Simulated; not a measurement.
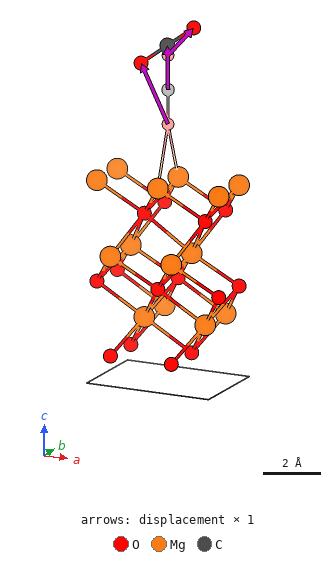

A constrained relaxation of a slab of composition Mg₁₂CO₁₄ (cut from the Fm-3m phase). The starting structure is drawn faded, the final one solid; purple arrows show the displacements, at their true length.

Style: ball-and-stick. Shown: the cell of the calculation, outlined in the plane, without the vacuum (origin shifted), slightly off an axis.

Case: 1 CO2 a cell, upright, over a bridge Mg-Mg site. The slab is the (1 1 1) face of MgO with CO2 on it. 12 atoms are held fixed.

These are results of an electronic-structure code, DFT PBE, scalar-relativistic, plane waves, PAW, not measurements. (plane-wave cutoff 420 eV; k-point mesh 3 × 3 × 1; occupations gaussian; smearing width 0.05 eV; no spin polarisation; dipole correction; atoms relaxed in a fixed cell; force threshold 0.04 eV/Å; at most 100 steps)

Atoms of which element are displaced furthest, and by how much?

Answer. Oxygen: up to 2.38 Å, against 1.59 Å for carbon.

What happened in the run?

Answer. An O atom moves most: 2.38 Å at 25° to the normal (+c side). Largest moves by element: O 2.38 Å, C 1.59 Å. Mg stays in place. The cell doesn't change. Near-neighbour distances that change, for instance: Mg–O 2.583 → 4.627 Å, C–O 1.238 → 1.171 Å. Over 20 accepted moves (25 points after the start) the energy falls by 0.766 eV per cell of the calculation. The largest force component left free by the constraints goes from 5.8 to 0.028 eV/Å. The line search rejected the trial step at point 12 of the run, counted from 0. 4 steps only repeated the SCF at the same geometry. The forces were under the threshold at step 10 (counted from 0), but the run went on from there.

Limits of the set-up: the periodic images lie only 6.0 Å apart, so the values are limited by the cell's size.

Cost: the PBE relaxation behind this (27 atoms in its input) needed 2.7 min of wall time on 4 threads of AMD EPYC 9R45 (Zen 5), with a peak memory of 2.2 GiB. The command was `dft run input.yaml --threads 4 --pin off --max-ram 10240MiB --backend cpu --events-out ev --progress --plain --runs-dir out`. The host was shared with other jobs. The program was a development build.
